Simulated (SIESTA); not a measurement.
## Ti₃In: 7 runs along one coordinate

System: Ti₃In (4 atoms in the cell).
Method: Kohn-Sham DFT of a periodic cell, PBEsol, PseudoDojo 0.4 standard, converted to PSML, no spin polarisation (SIESTA 5.4.2).

The 7 runs differ only in the geometry, by an even scaling of the cell at fixed fractional positions. The structure derives from a Materials Project entry.

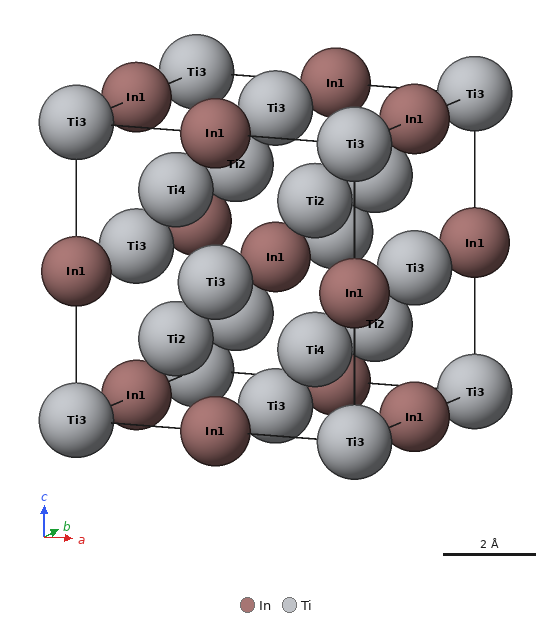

Figure 1. The structure of run 4 (spheres-only view of the cell 4 times as large as that of the calculation, set on its symmetry axes, seen slightly off an axis; atoms are numbered from 1 in the order of the input). An atom can appear more than once, as a periodic image.

**Input of run 4**
```
SystemName                      Ti3In
SystemLabel                     Ti3In
NumberOfSpecies                 2
NumberOfAtoms                   4
%block ChemicalSpeciesLabel
  1  49 In
  2  22 Ti
%endblock ChemicalSpeciesLabel

LatticeConstant                 1.0 Ang
%block LatticeVectors
     0.0000000000     3.3210580000     3.3210580000
     3.3210580000     0.0000000000     3.3210580000
     3.3210580000     3.3210580000     0.0000000000
%endblock LatticeVectors
AtomicCoordinatesFormat         Fractional
%block AtomicCoordinatesAndAtomicSpecies
     0.5000000000     0.5000000000     0.5000000000  1  In
     0.2500000000     0.2500000000     0.2500000000  2  Ti
     0.0000000000     0.0000000000     0.0000000000  2  Ti
     0.7500000000     0.7500000000     0.7500000000  2  Ti
%endblock AtomicCoordinatesAndAtomicSpecies

%block kgrid.MonkhorstPack
    7   0   0  0.0
    0   7   0  0.0
    0   0   7  0.0
%endblock kgrid.MonkhorstPack
XC.Functional                   GGA
XC.Authors                      PBEsol
PAO.BasisSize                   DZP
PAO.EnergyShift                 0.003 Ry
Mesh.Cutoff                     800 Ry
OccupationFunction              FD
ElectronicTemperature           0.05 eV
MaxSCFIterations                120
SCF.MustConverge                false
SCF.Mixer.Method                Pulay
SCF.Mixer.Weight                0.25
SCF.Mixer.History               8
SCF.DM.Tolerance                5.0e-05
SCF.H.Tolerance                 1.0e-03 eV
WriteForces                     true
Charge.Mulliken                 end
%block PAO.Basis
  In 4
  n=5 0 2
    6.955 0.000
  n=5 1 2
    9.500 0.000
  n=4 2 2
    4.114 0.000
  n=5 2 1
    9.500
  Ti 5
  n=3 0 2
    3.151 0.000
  n=4 0 2
    8.703 0.000
  n=3 1 2
    3.568 0.000
  n=4 1 1
    8.703
  n=3 2 2
    6.267 0.000
%endblock PAO.Basis
```

Command:
```bash
siesta Ti3In.fdf > Ti3In.out 2>&1
```

Run 5 differs from it as follows:
```diff
-     0.0000000000     3.3210580000     3.3210580000
-     3.3210580000     0.0000000000     3.3210580000
-     3.3210580000     3.3210580000     0.0000000000
+     0.0000000000     3.3430524026     3.3430524026
+     3.3430524026     0.0000000000     3.3430524026
+     3.3430524026     3.3430524026     0.0000000000
```

**Results, with one run withheld**

```tsv
run	volume per atom (Å³)	free energy per atom, from the lowest run given (meV)	pressure (GPa)
1	17.216	1.65	2.08
2	17.582	0.00	−0.45
3	17.948	3.61	−2.74
4	18.315	12.41	−4.86
5	18.681	?	?
6	19.047	43.03	−8.46
7	19.414	64.01	−9.84
```

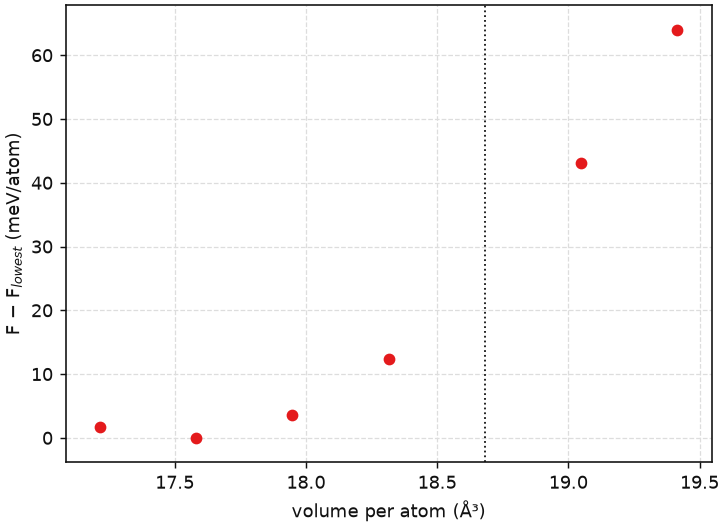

Figure 2. Free energy per atom of the runs given; the dotted line marks run 5.

What should run 5 give?

A cubic polynomial in V^(−2/3) (the Birch–Murnaghan form), fitted to the 6 runs given, misses them by at most 0.08 meV per atom. With x = V^(−2/3) − 0.14439 Å⁻², it reads F = 9.8753 − 5154.7 x + 6.6113e+05 x² − 2.8978e+05 x³ (meV per atom). At run 5 it gives 25.67 meV per atom, and the run itself gives 25.62. The slope of the fit gives a pressure −dF/dV of −6.72 GPa there, and the run prints −6.71 GPa. The fit has its minimum at 17.510 Å³ per atom, where V d²F/dV² gives 118 GPa: the bulk modulus at this level, since symmetry fixes the shape and the positions.

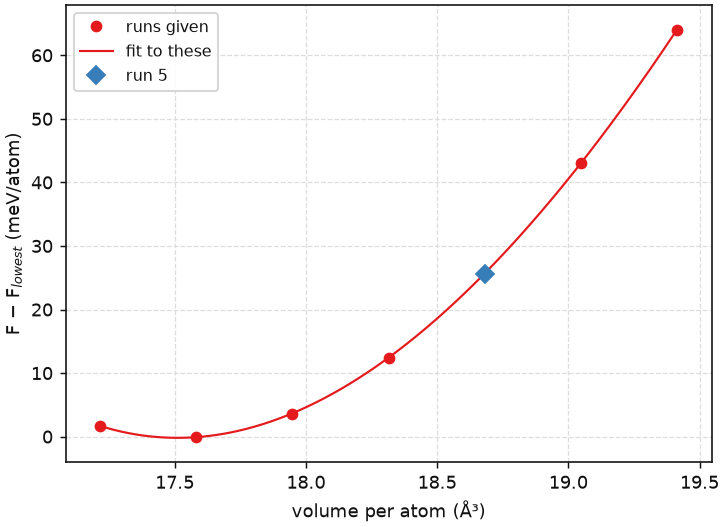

Figure 3. The fit and the withheld run.

**Some lines of the output (run 5)**
```
[...]
outcell: Cell volume (Ang**3)        :     74.7239
stepf: Fermi-Dirac step function
siesta: Etot    =     -6642.480451
siesta: FreeEng =     -6642.535199
        iscf     Eharris(eV)        E_KS(eV)     FreeEng(eV)     dDmax    Ef(eV) dHmax(eV)
siesta: E_KS(eV) =            -6644.2729
siesta: E_KS - E_eggbox =     -6644.2729
siesta: Etot    =     -6644.272863
siesta: FreeEng =     -6644.342487
siesta:         Fermi =      -6.557348
siesta: Cell volume =         74.723903 Ang**3
    Orbital volume contribution        =           6.485169 eV
```

Notes: Points of doubt noted for this run: mulliken charges of long orbitals. With a small basis of atomic orbitals these values can differ much from converged plane-wave results.

Cost: 7 timed runs behind this (PBEsol single point; inputs of 4 atoms) took 3.9 to 6.5 min of wall time each (median 4.5 min), on one thread of Intel Xeon Platinum 8488C (Sapphire Rapids). The hosts were shared, so the times are rough.
